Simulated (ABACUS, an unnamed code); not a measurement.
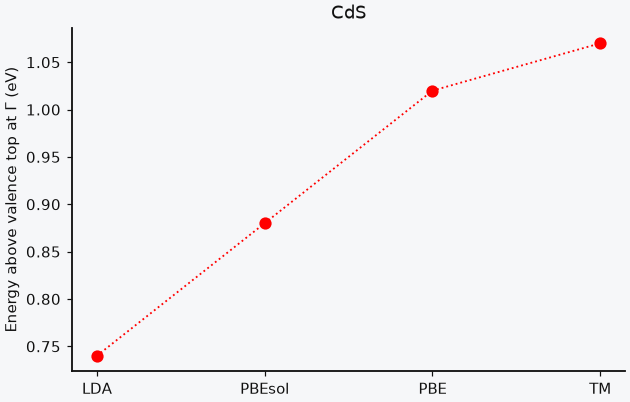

Lowest conduction level at Γ, counted from the valence-band top at Γ, by several methods on one cell of zincblende CdS, space group F-43m (No. 216), 2 atoms in the primitive cell, volume scaled by a factor 1.06; cubic a = 5.947 Å. All runs are without spin-orbit coupling and carry no moments.

How do the methods rank at Γ?

From low to high: LDA 0.74, PBEsol 0.88, PBE 1.02, TM 1.07 eV. Too close to rank are PBE against TM (different programs, potentials, meshes and cutoffs).

```csv
method,program,Γ (eV)
LDA,unnamed-code LAPW,0.74
PBEsol,unnamed-code LAPW,0.88
PBE,unnamed-code LAPW,1.02
TM,ABACUS,1.07
```

Settings. LDA: all-electron LAPW, 8×8×8 k mesh, Fermi-Dirac smearing of 0.05 eV (unnamed code). PBEsol: all-electron LAPW, 8×8×8 k mesh, Fermi-Dirac smearing of 0.05 eV (unnamed code). PBE: all-electron LAPW, 8×8×8 k mesh, Fermi-Dirac smearing of 0.05 eV (unnamed code). TM: SG15 ONCV 1.2 PBE, 5×5×5 k mesh, 1619 eV cutoff, Fermi-Dirac smearing of 0.05 eV (ABACUS).

These are four of the 10 methods that were run on this cell. The runs come from different programs and meshes, which adds differences of its own. LDA, GGA and most meta-GGA functionals understate gaps. The usual form of CdS is wurtzite, though both occur. TM: the potentials were made for another functional.

Wall-clock times with 2 atoms in the input: LDA single point in the unnamed code, 11 s on one thread; PBE single point in the unnamed code, 12 s on one thread; PBEsol single point in the unnamed code, 14 s on one thread. They ran on various Arm Neoverse and Intel Xeon processors. The times give a sense of scale, and aren't a controlled comparison. The hosts were shared, and the unnamed code was a development build.
